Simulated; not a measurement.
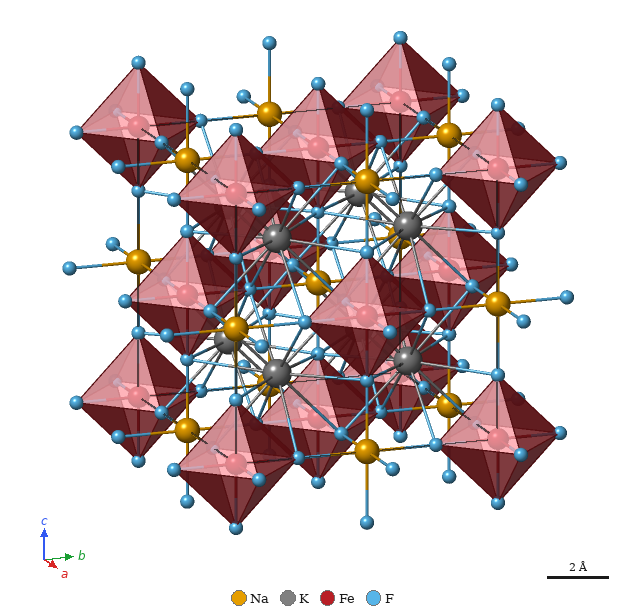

View slightly off an axis, drawn as a polyhedral model. The conventional unit cell is drawn as a box. Some atoms of the next cells are drawn as well.

The cell is given by a = 9.28 Å, b = 9.28 Å, c = 9.28 Å, α = 90.00°, β = 90.00°, γ = 90.00°.

The composition is K2NaFeF6.

Question: To which lattice type does it belong?

Answer: Face-centred cubic.

Question: Identify the space group.

Answer: Fm-3m (No. 225), with Na on 4b, K on 8c, Fe on 4a and F on 24e.

Question: What is the coordination of Fe?

Answer: Each Fe has six F in an octahedral arrangement at about 2.2 Å.

Question: To which atoms is each Na bonded?

Answer: Six F in an octahedral arrangement at about 2.4 Å.

Question: What extended units do the bonds make?

Answer: With all bonds counted the structure is a three-dimensional framework. Leaving out the bonds to K and Na, what remains is separate FeF6 groups.

The model was built from a structure listed in the Materials Project, with elements exchanged, so it need not be a known form of the compound. The cell was then strained or its atoms displaced on purpose. It was run through an electronic-structure code as a DFT input.

At this level of theory the cell isn't at rest (stretched, at -9 GPa and force components up to 1.5 eV/Å), so its distances can differ from those at equilibrium, the more so the softer the solid.

Time and hardware: the PBE single point behind this (10 atoms in its input) took 29 s (wall time) on 2 threads (processor not recorded). Command: `dft run input.yaml --threads 2 --pin off --max-ram 2662MiB --backend cpu --events-out ev --progress --plain --runs-dir out`. The program was a development build.
